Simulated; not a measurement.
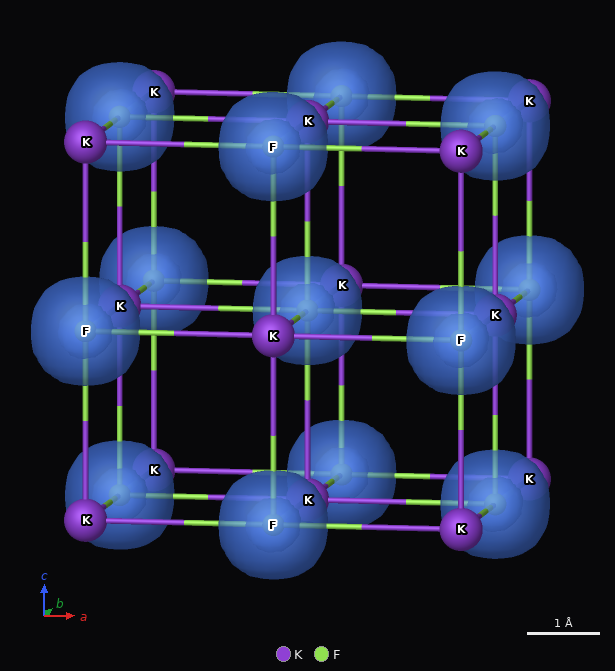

KF. Isosurface of the ELF at 0.75 (blue), seen slightly off an axis. Core shells and regions of very low density are left out. Sticks mark near contacts.

Space group Fm-3m.

These are results of DFT, r2SCAN, PAW with the program's default frozen-core files, scalar-relativistic; relaxation of cell and atoms, not measurements.

```
K F
1.0
     5.31759    0.00000    0.00000
     0.00000    5.31759    0.00000
     0.00000    0.00000    5.31759
K F
4 4
Cartesian
  0.0000 0.0000 0.0000
  2.6588 2.6588 0.0000
  2.6588 0.0000 2.6588
  0.0000 2.6588 2.6588
  2.6588 0.0000 0.0000
  0.0000 2.6588 0.0000
  0.0000 0.0000 2.6588
  2.6588 2.6588 2.6588
```

> Where are the electrons localised?

The ELF exceeds this value in four regions wrapped around F (the valence shell of each), counted in one cell of 8 atoms. Any copies at cell faces, edges or corners count once.

Values along some short contacts:
K–F (2.66 Å): the ELF is about 0.05 at the midpoint; a closed-shell, largely ionic contact.

> Does the calculation give a band gap?

It is gapped, with a Kohn–Sham gap of 6.9 eV on the k-point mesh, an upper bound to the gap of this method.

Time and hardware: the r2SCAN relaxation behind this (2 atoms in its input) took 14 s on one thread of Arm Neoverse V1, with a peak memory of 0.44 GiB. The command was `dft run input.yaml --threads 1 --pin off --max-ram 3072MiB --backend cpu --events-out ev --progress --plain --runs-dir out`. The host was shared, and the program was a development build.
